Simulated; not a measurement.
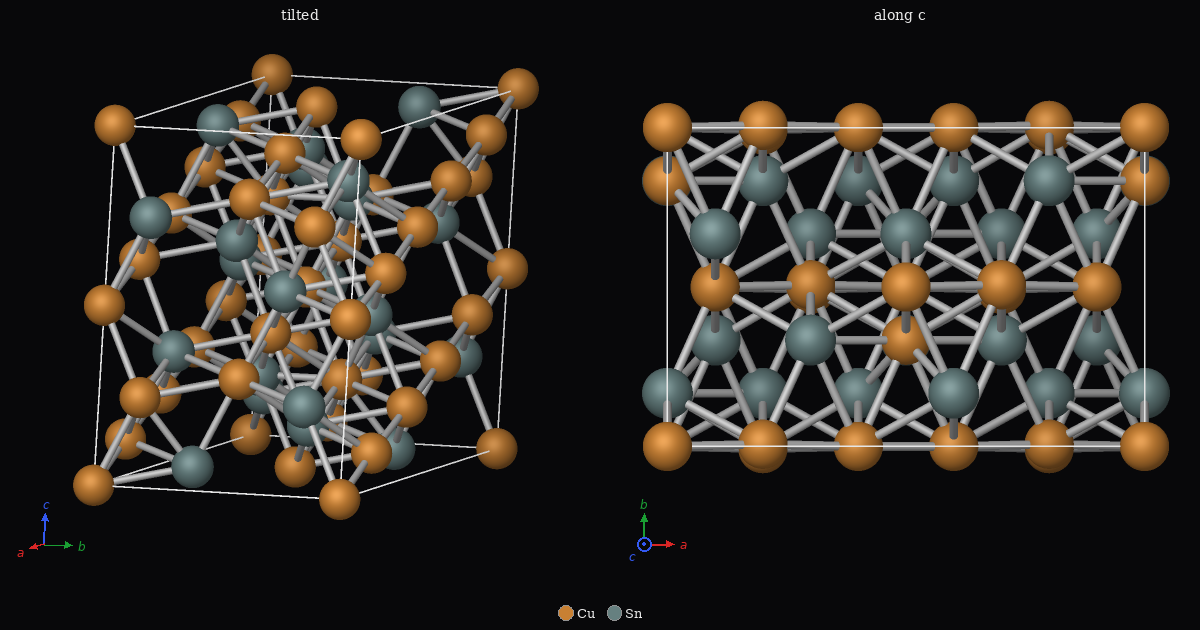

Shown here is a ball-and-stick view of the crystal, taken slightly off an axis and along the c axis. The frame is the conventional unit cell; atoms at its boundary are shown with their periodic copies.

Summary of the structure:

- The stoichiometry is Cu$_{6}$Sn$_{5}$.
- Space group C2/c (No. 15), lattice base-centred monoclinic.
- One cell contains 24 Cu, 20 Sn, 44 atoms in all.
- The neighbours of Sn are seven Cu.
- Within bonding distance, the neighbour counts come to Cu 9 to 11 (mean 9.5).
- The bonds build a three-dimensional framework.

Origin of the cell: a structure as deposited in the Crystallography Open Database. Earlier steps of the study may have refined or changed the cell and positions. The program was used for an electronic-structure calculation on it.

At this level of theory the cell isn't at rest (compressed, at 6 GPa and force components up to 2.2 eV/Å), so its distances can differ from those at equilibrium, the more so the softer the solid.

The run behind this (22 atoms in its input) took 72 s of wall time on 4 threads of Arm Neoverse V1, with a peak memory of 2.7 GiB. The host was shared, so the time is rough. The program was a development build.
